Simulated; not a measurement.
SiNi: several calculations on one system

**1. Relaxation**

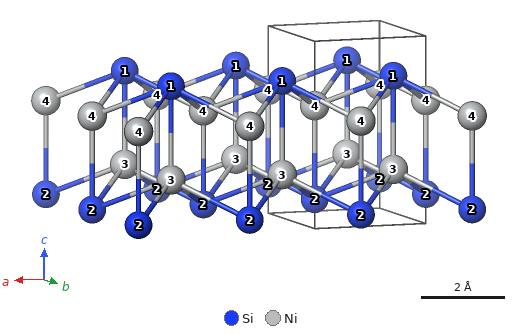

Starting structure of solid SiNi (set up in Pmmn). The picture is a ball-and-stick view of the cell of the calculation, repeated 3 × 2 × 1 with one cell outlined, seen from a free direction.

Case: relaxed at 12 GPa.

Theory: DFT PBEsol, scalar-relativistic, plane waves, PAW.

Input
```yaml
crystal:
  lattice:
    - [2.8888277352, 0.0, 0.0]
    - [0.0, 3.2048010489, 0.0]
    - [0.0, 0.0, 4.5951409809]
  atoms:
    - { symbol: Si, position: [0.5, 0.5, 0.8428433657] }
    - { symbol: Si, position: [0.0, 0.0, 0.1571566343] }
    - { symbol: Ni, position: [0.5, 0.5, 0.3437489125] }
    - { symbol: Ni, position: [0.0, 0.0, 0.6562510875] }
basis:
  ecutwfc: 420
kpoints:
  mp_grid: { grid: [14, 12, 10] }
hamiltonian:
  xc: pbesol
scf:
  occupations: { method: gaussian, width: 0.1 }
output:
  forces: true
  stress: true
  eigenvalues: true
  write_density: true
  write_potential: true
  elf: true
  volumetric_format: npy
relax:
  adjacent_minimum: "off"
  f_tol: 0.008
  max_steps: 50
  cell: { stress_tol: 0.08, p_target: 12.0 }
```

Launched with:
```bash
dft run input.yaml --threads 1 --pin off --max-ram 2560MiB --backend cpu --events-out ev --progress --plain --runs-dir out
```

Where does the relaxation end?

Answer. After 7 accepted moves (9 points after the start) the energy has fallen by 3.8 meV per atom. With the target pressure of 12 GPa, the enthalpy E + pV changes by −2.7 meV per atom. Largest force component: 0.12 eV/Å at the start, 0.00025 eV/Å at the end. The pressure goes from 13.68 to 12.00 GPa. The SCF was repeated twice at an unchanged geometry on a basis and grid sized afresh for the cell, which shifted the energy by less than 0.05 meV per atom at most. The largest moves relative to the cell, 0.004 Å, are those of Ni3 and Ni4. Ni3 goes along +c. By element the largest moves are Ni 0.004 Å, Si 0.003 Å. Cell: a 2.889 → 2.815 Å (−2.6 %), b 3.205 → 3.270 Å (+2.0 %), c 4.595 → 4.628 Å (+0.7 %). Volume +0.1 %. Among the contacts that change: Si1–Ni3 2.302 → 2.320 Å, Si1–Ni3 (another image) 2.293 → 2.308 Å, Si1–Ni4 2.321 → 2.327 Å. Bond angles that change, for instance: Si2–Ni3–Si2 77.0° → 74.5°, Ni4–Si1–Ni4 77.0° → 74.5°, Ni4–Si1–Ni4 87.3° → 89.3°. The space group stays Pmmn (No. 59).

The end point in the same view:

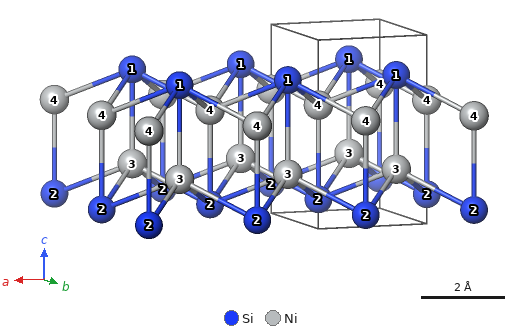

Limits of the set-up: an element that often carries a moment was run without spin polarisation.

**2. Relaxation**

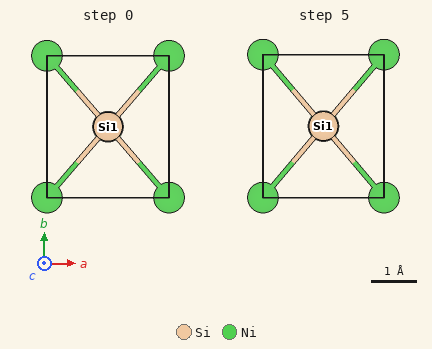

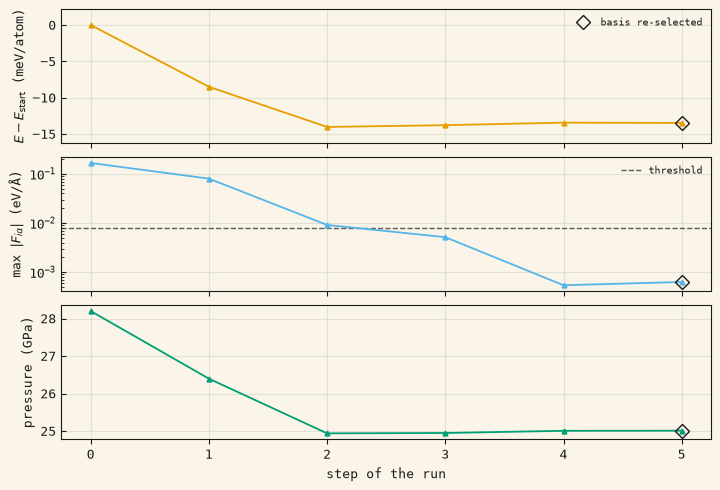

First and last geometry of a relaxation of solid SiNi (set up in Pmmn), with the history of the run. The picture is a ball-and-stick view of the cell of the calculation, seen along the c axis.

Case: relaxed at 25 GPa.

Method: DFT PBEsol, scalar-relativistic, plane waves, PAW.

Input file:
```yaml
crystal:
  lattice:
    - [2.7630885354, 0.0, 0.0]
    - [0.0, 3.2098224916, 0.0]
    - [0.0, 0.0, 4.5425485702]
  atoms:
    - { symbol: Si, position: [0.5, 0.5, 0.8434081271] }
    - { symbol: Si, position: [0.0, 0.0, 0.1565918729] }
    - { symbol: Ni, position: [0.5, 0.5, 0.3447117868] }
    - { symbol: Ni, position: [0.0, 0.0, 0.6552882132] }
basis:
  ecutwfc: 420
kpoints:
  mp_grid: { grid: [14, 12, 10] }
hamiltonian:
  xc: pbesol
scf:
  occupations: { method: gaussian, width: 0.1 }
output:
  forces: true
  stress: true
  eigenvalues: true
relax:
  adjacent_minimum: "off"
  f_tol: 0.008
  max_steps: 50
  cell: { stress_tol: 0.08, p_target: 25.0 }
```

Command:
```bash
dft run input.yaml --threads 1 --pin off --max-ram 2560MiB --backend cpu --events-out ev --progress --plain --runs-dir out
```

What do the curves and the structures tell?

Answer. It converged. The energy falls by 13.5 meV per atom in 4 accepted moves (5 points after the start). With the target pressure of 25 GPa, the enthalpy E + pV changes by −2.3 meV per atom. Largest force component: 0.17 eV/Å at the start, 0.00063 eV/Å at the end. The pressure goes from 28.20 to 25.01 GPa. The SCF was repeated once at an unchanged geometry on a basis and grid sized afresh for the cell, which shifted the energy by less than 0.05 meV per atom at most. The largest moves relative to the cell, 0.007 Å, are those of Ni3 and Ni4. Ni4 goes along −c. Largest moves by element: Ni 0.007 Å, Si 0.006 Å. The volume changes by +0.7 %, with a 2.763 → 2.739 Å (−0.9 %), b 3.210 → 3.237 Å (+0.9 %), c 4.543 → 4.575 Å (+0.7 %). Near-neighbour distances that change, for instance: Si1–Ni3 2.277 → 2.295 Å, Si1–Ni3 (another image) 2.265 → 2.281 Å. The space group stays Pmmn (No. 59). Cost: 2.3 min on 1 thread of Arm Neoverse V1 (shared host), peak memory 0.56 GiB.

Limits of the set-up: an element that often carries a moment was run without spin polarisation.

**3. A change**

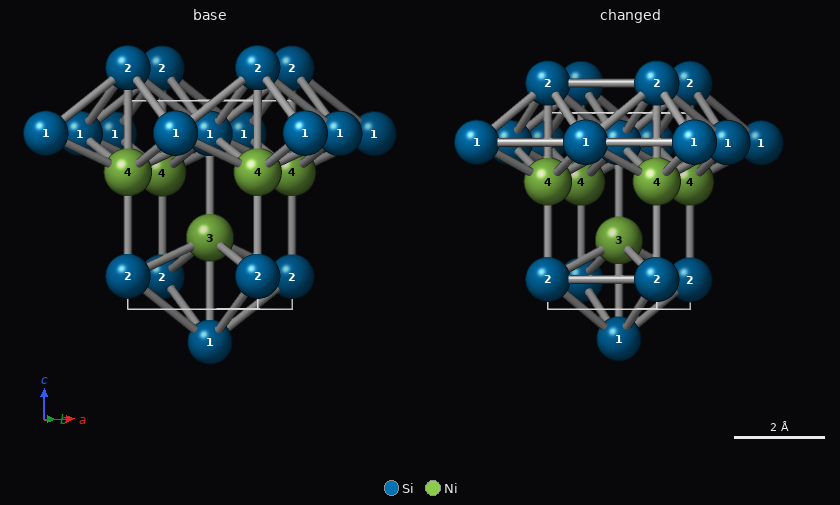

Left: crystalline SiNi (set up in Pmmn). Right: the same structure after one change, at the same scale. The picture is a ball-and-stick view of the cell of the calculation, seen from a free direction.

The calculation used an electronic-structure code, DFT PBEsol, scalar-relativistic, plane waves, PAW. Set-up: plane-wave cutoff 420 eV; occupations gaussian; smearing width 0.1 eV; no spin polarisation. The k-mesh is chosen for each cell (14×12×10, 16×14×10).

The crystal is put under a hydrostatic pressure of 90 GPa. Cell and atoms are relaxed at that pressure.

**What does the change do?**

The drawn cell changes as follows: a 2.995 → 2.512 Å (−16.1 %), b 3.235 → 3.133 Å (−3.2 %), c 4.672 → 4.399 Å (−5.9 %); the volume changes by −23.5 %. The largest moves relative to the cell, 0.031 Å, are those of Ni3 and Ni4. Ni3 goes along +c. By element the largest moves are Ni 0.031 Å, Si 0.028 Å. Near-neighbour distances before and after: Si–Si 2.995 → 2.512 Å, Si–Si 2.650 → 2.408 Å, Ni–Si 2.369 → 2.191 Å, Ni–Si 2.336 → 2.192 to 2.206 Å. The space group stays Pmmn (No. 59). The energy rises by 576 meV per atom. (The two runs use different k-meshes.) The pressure goes from 0.0 to 90.0 GPa.

Limits of the set-up: an element that often carries a moment was run without spin polarisation.

**4. Scan**

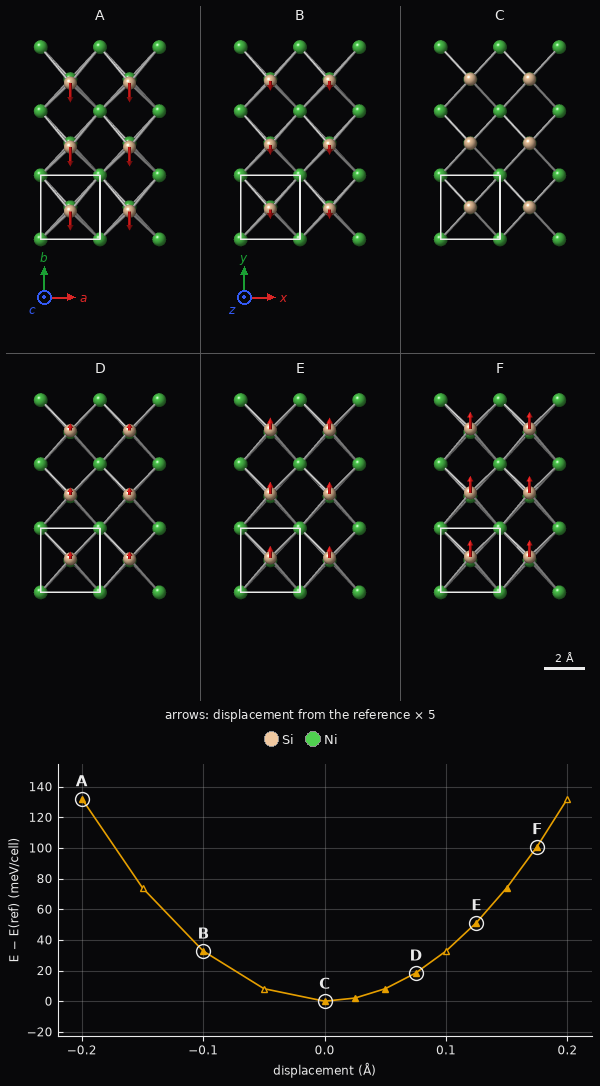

Energy scan for solid SiNi (Pmmn), in which a Si atom (one in each cell of 4 atoms) is moved along Cartesian [0 1 0], all else fixed. The lettered frames are marked on the plot. Hollow markers are points alike by symmetry, not computed again. Style: ball-and-stick. Shown: the cell of the calculation, repeated 2 × 3 × 1 with one cell outlined, along the c axis. Red arrows: displacements from the reference.

The calculation used DFT PBEsol, scalar-relativistic, plane waves, PAW. (plane-wave cutoff 420 eV; k-point mesh 16 × 14 × 10; occupations gaussian; smearing width 0.15 eV; no spin polarisation). Energies (free energies at the smearing named) are counted from the cell as listed in its source, which wasn't relaxed.

**Describe the profile.**

The lowest computed point lies at the displacement 0.00 Å (0.0 meV/cell). The end points stand at 132.2 meV/cell (−0.20 Å) and 132.2 meV/cell (0.20 Å). A fit over the points gives a curvature at zero of about 6.5 eV/Å². The well is symmetric. At the highest point the shortest interatomic distance is 2.26 Å, against 2.34 Å in the reference. The distortion takes the space group from Pmmn to Pm.

Limits of the set-up: an element that often carries a moment was run without spin polarisation.
